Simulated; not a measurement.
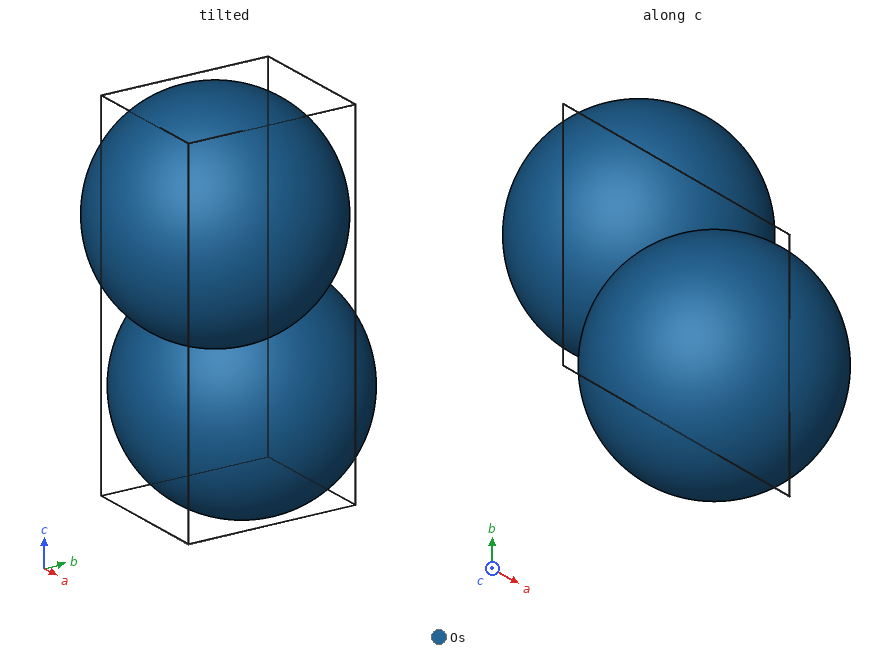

The crystal in a space-filling representation, seen slightly off an axis and along the c axis. The conventional unit cell is outlined; an atom on or near a face, edge or corner is repeated at each equivalent position.

Os, hexagonal close-packed (Mg type), space group P6_3/mmc (No. 194), a = 2.753 Å, b = 2.753 Å, c = 4.351 Å, α = 90.00°, β = 90.00°, γ = 120.00°. The initial geometry was a structure as deposited in the Crystallography Open Database. Earlier steps of the study may have refined or changed the cell and positions. The program was used for an electronic-structure calculation on it.

This one geometry was computed with an electronic-structure code (DFT, plane waves, PAW) at four levels of theory: PBE with spin-orbit coupling, r2SCAN, PBE and PBEsol.

Q: Which level gives the highest pressure at this volume, and what does that say about its equilibrium volume?

A: Highest: PBE with spin-orbit coupling (0.3 GPa) and PBE (0.0 GPa), which points to the largest equilibrium volume. Lowest, with the smallest volume: PBEsol (-11.1 GPa). Levels within 0.5 GPa of each other can't be told apart.

Q: How does the band gap change with the level of theory?

A: All levels give a metal.

Q: Collect the results in a table.

A:
| level | cutoff (eV) | k-mesh of the run's cell | gap (eV) | pressure (GPa) |
| --- | --- | --- | --- | --- |
| PBE with spin-orbit coupling | 420 | 18×18×10 | metal | 0.3 |
| r2SCAN | 500 | 18×18×10 | metal | -7.6 |
| PBE | 420 | 18×18×10 | metal | 0.0 |
| PBEsol | 420 | 18×18×10 | metal | -11.1 |

Gaps are taken on the k-mesh, the band path or extra points of each run.

Wall-clock times with 2 atoms in the input: PBEsol single point, 28 s; PBE single point, 28 s; r2SCAN single point, 44 s; PBE single point with spin-orbit coupling, 50 s. They ran on one thread of Arm Neoverse V2. Launch command: `dft run input.yaml --threads 1 --pin off --max-ram 2560MiB --backend cpu --events-out ev --progress --plain --runs-dir out`. This isn't a like-for-like benchmark. The hosts were shared, so the times are rough. The program was a development build.
